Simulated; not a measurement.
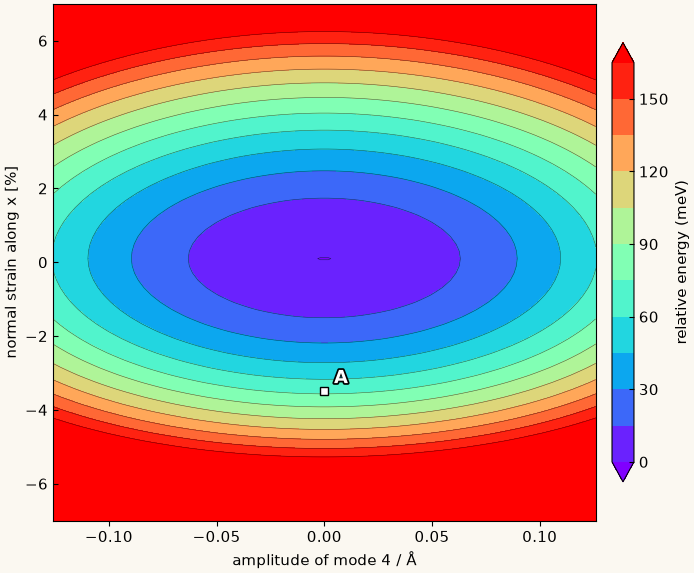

FeCo3 (P4/mmm, No. 123; 4 atoms in the cell). The energy is mapped over a normal mode and a strain (zone-centre modes of the 4-atom cell of this scan) (x along [1 0 0], y along [0 1 0], z along [0 0 1] of the conventional cell). Coordinates scanned: (1) amplitude of mode 4 (155 cm⁻¹), largest displacement in the unstrained cell; (2) normal strain along x. Nothing is relaxed (the pattern is fixed in fractional coordinates). Grid: 5 × 5 points; 15 points were computed and 10 follow by symmetry. Points are written as (first, second). Energies: meV per cell, counted from the lowest grid point. The electronic state followed may not be the lowest one. Level of theory: DFT PBEsol, scalar-relativistic, plane waves, PAW. Settings: cutoff 520 eV, k-mesh 16×16×6 in the order of the run's cell vectors, gaussian smearing 0.15 eV, spin-polarised.

Drawn: filled contours, one colour for all values above the top of the scale, the point A. Between grid points the surface is interpolated.

Question: Is A at rest? If not, where is it pushed?

Answer: A, at (0.000 Å, −3.5 %), is not a stationary point. The computed force is nearly zero along the first coordinate and 44 meV for each 1 % towards larger values of normal strain along x.

PAW datasets: the set soft_1.

The run behind this (4 atoms in its input) needed 25 min of wall time on 4 threads of Arm Neoverse V2. The command was `dft run input.yaml --threads 4 --pin off --max-ram 8192MiB --backend cpu --events-out ev --progress --plain --runs-dir out`. The host was shared, and the program was a development build.
